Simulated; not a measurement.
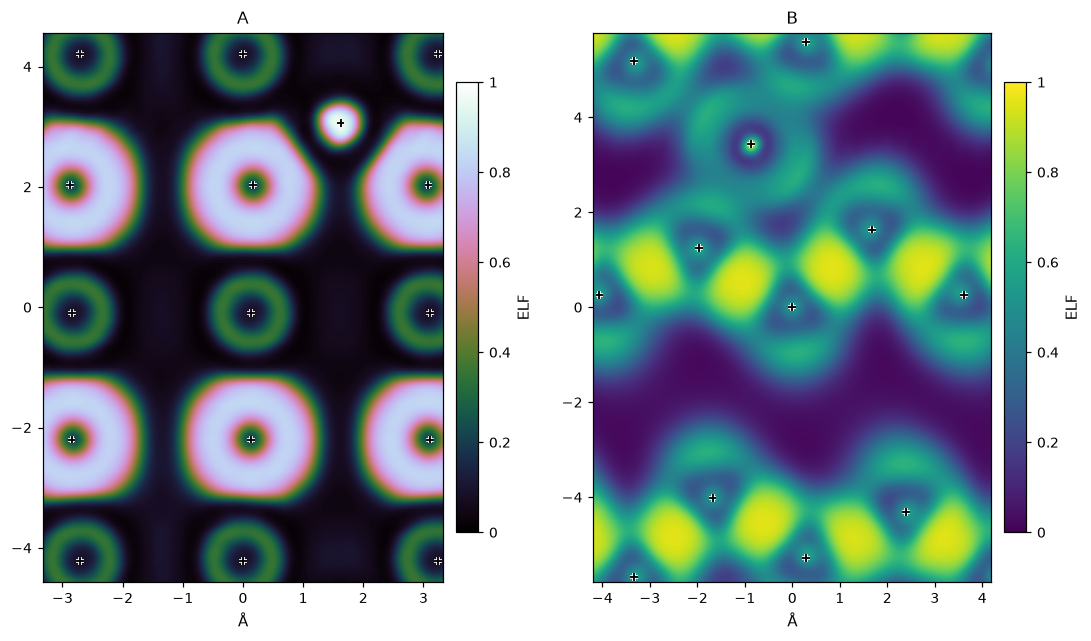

The electron localisation function of 2 systems, each on a plane through atoms (crosses mark nuclei in the plane).

The calculation used DFT PBE, scalar-relativistic, plane waves, PAW.

System 1: Si$_{16}$Ge (cell with a defect), the (011̄) plane of the calculation cell. PAW files of the earlier set (soft_1).

```xyz
17
Lattice="0.0000 5.4300 5.4300 5.4300 0.0000 5.4300 5.4300 5.4300 0.0000" Properties=species:S:1:pos:R:3 pbc="T T T"
Si   10.8422   10.7734   10.7717
Si    1.6190    1.0988    1.0962
Si    8.2338    8.1656   10.7713
Si    3.9903    4.1569    1.3255
Si    8.2335   10.7733    8.1630
Si    3.9902    1.3269    4.1550
Si    5.1609    2.9858    2.9842
Si    6.8196    4.1569    4.1548
Si    0.2460    2.4697    2.4690
Si    1.2355    3.9502    3.9503
Si    8.0237    5.5511    8.0057
Si    4.1951    6.9105    3.9499
Si    8.0243    8.0065    5.5507
Si    4.1947    3.9502    6.9096
Si    5.5694    5.5512    5.5513
Si    6.5361    7.0398    7.0389
Ge    3.4151    4.7316    4.7300
```

System 2: LiMg$_{8}$O$_{8}$ (cell charge +1, with a compensating background) (cell with a defect), the (011̄) plane of the calculation cell. PAW files of the earlier set (soft_1).

```xyz
17
Lattice="0.0000 4.2126 4.2126 4.2126 0.0000 4.2126 4.2126 4.2126 0.0000" Properties=species:S:1:pos:R:3 pbc="T T T"
Mg    8.4216    4.2138    4.2117
O     2.0828    2.1273    2.0855
Mg    2.1982    6.2245    4.1177
O     4.2124    4.2104    2.1036
Mg    6.3169    4.2138    2.1070
O     4.2304    2.1273    4.2331
Mg    4.2090    2.1059    2.1070
O     6.2954    4.1923    4.2331
Mg    4.1150    6.2245    2.2010
O     2.1008    4.2103    4.2150
Mg    2.1983    4.3077    2.2010
O     4.2124    6.3219    4.2151
Mg    6.3169    6.3184    4.2117
O     4.2304    4.1923    6.2981
Mg    4.1150    4.3078    4.1176
O     6.3134    6.3218    6.3161
Li    5.2629    3.1598    5.2656
```

Question: Which map belongs to which system?

Answer: Panel A is system 2, LiMg$_{8}$O$_{8}$: the plane holds Mg, O and Li. Li–O (1.79 Å): the ELF peaks at about 0.80 in the valence shell of O, 0.7 Å from its nucleus, and falls to about 0.10 next to Li (a largely ionic contact). Panel B is system 1, Si$_{16}$Ge: the plane holds Si and Ge. Si–Si (2.32 Å): the ELF peaks at about 0.95 between the atoms.

Of two timed runs behind this (PBE relaxation; inputs of 17 atoms), the shorter needed 9.4 s of wall time and the longer 2.1 min, on one thread of AMD EPYC 7571 or AMD EPYC 9R45 (Zen 5). Launch command: `dft run input.yaml --threads 1 --pin off --max-ram 3072MiB --backend cpu --events-out ev --progress --plain --runs-dir out`. The hosts were shared with other jobs. The program was a development build.
